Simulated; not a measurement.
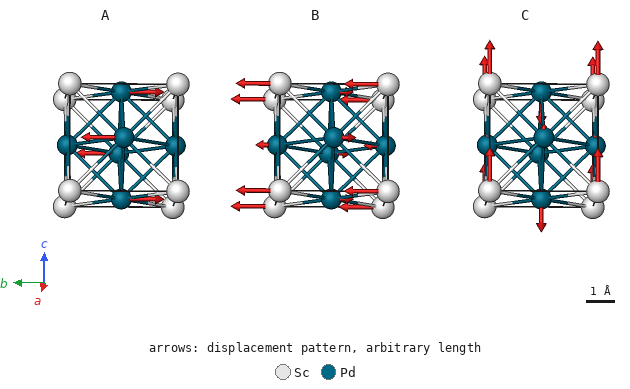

Three optical modes of solid ScPd3 at 1.02 times its rest volume at the zone centre, in no order (one member of each degenerate set). The red arrows give the relative displacements of the atoms. Style: ball-and-stick. Shown: the cell of the calculation, from a free direction.

All numbers below come from DFT PBEsol, scalar-relativistic, plane waves, PAW. Settings: plane-wave cutoff 420 eV; k-point mesh 10 × 10 × 10; occupations fermi dirac; smearing width 0.15 eV; no spin polarisation.

The frequencies depend somewhat on the k-mesh and the smearing.

Question: Rank the modes by frequency, softest first.

Answer: A (135 cm⁻¹), C (159 cm⁻¹), B (204 cm⁻¹). A, T₂u: The Sc atoms stay at rest; all motion is along b; atoms of one kind move against one another, with no net shift of their sublattice. C, T₁u: All motion is along c; the kinetic energy is shared as Pd 58 %, Sc 42 %. B, T₁u: All motion is along b; the kinetic energy is shared as Pd 54 %, Sc 46 %. The crystal is metallic in this run.

Time and hardware: the PBEsol phonon run behind this took 4.1 min on one thread of Arm Neoverse V1, with a peak memory of 1.6 GiB. Command: `dft run input.yaml --threads 1 --pin off --max-ram 3072MiB --backend cpu --events-out ev --progress --plain --runs-dir out`. The host was shared, and the program was a development build.
